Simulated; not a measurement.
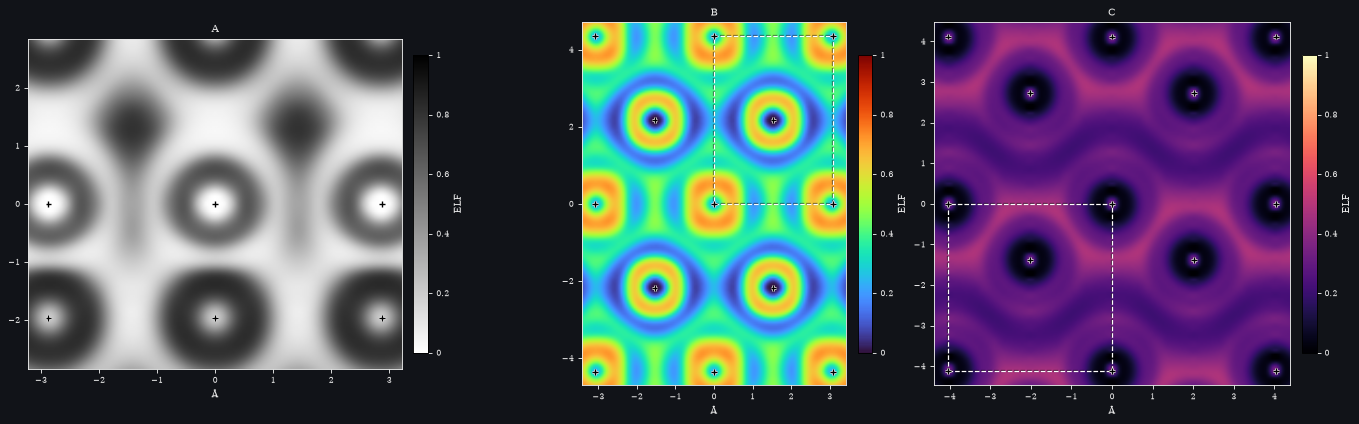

The electron localisation function of 3 systems, each on a plane through atoms (crosses mark nuclei in the plane).

These are results of Kohn-Sham DFT of a periodic cell, PBEsol, built-in PAW, not measurements.

System 1: TiOs, the (011) plane of the conventional cell. Space group Pm-3m; computed pressure about −4 GPa in this cell.

System 2: Ga, the (010) plane of the conventional cell. Space group Cmce; computed pressure about 30 GPa in this cell.

```cif
data_structure
_symmetry_space_group_name_H-M 'P 1'
_symmetry_Int_Tables_number 1
_cell_length_a 4.0452
_cell_length_b 7.0575
_cell_length_c 4.1215
_cell_angle_alpha 90.000
_cell_angle_beta 90.000
_cell_angle_gamma 90.000
_cell_volume 117.66
loop_
_atom_site_label
_atom_site_type_symbol
_atom_site_fract_x
_atom_site_fract_y
_atom_site_fract_z
_atom_site_occupancy
Ga1 Ga 0.00000 0.15419 0.91838 1
Ga2 Ga 0.50000 0.65419 0.91838 1
Ga3 Ga 0.00000 0.34581 0.41838 1
Ga4 Ga 0.50000 0.84581 0.41838 1
Ga5 Ga 0.00000 0.84581 0.08162 1
Ga6 Ga 0.50000 0.34581 0.08162 1
Ga7 Ga 0.00000 0.65419 0.58162 1
Ga8 Ga 0.50000 0.15419 0.58162 1
```

System 3: TiO, the (11̄0) plane of the conventional cell. Space group P-62m; a structure from a database of computed crystals, not necessarily the ambient phase; computed pressure about −6 GPa in this cell.

> Match each panel to its system.

Panel A is system 3, TiO: the plane holds Ti and O. Ti–O (1.97 Å): the ELF peaks at about 0.85 in the valence shell of O, 0.6 Å from its nucleus, and is about 0.20 at the midpoint (no shared electron pair shows on this line). Panel B is system 1, TiOs: the plane holds Os and Ti. Ti–Os (2.67 Å): the ELF is about 0.35 at the midpoint. Panel C is system 2, Ga: the plane holds Ga. Ga–Ga (2.45 Å): the ELF is about 0.45 at the midpoint.

Timing: 3 timed runs behind this (inputs of 2 to 6 atoms) took 0.96 to 55 s of wall time each, on 2 threads of Arm Neoverse V1. Among them: PBEsol band structure (6 atoms), 23 s; PBEsol cell relaxation (4 atoms), 55 s. Launch command: `dft run input.yaml --threads 2 --pin off --max-ram 5632MiB --backend cpu --events-out ev --progress --plain --runs-dir out`. The times give a sense of scale, and aren't a controlled comparison. The hosts were shared, and the program was a development build.
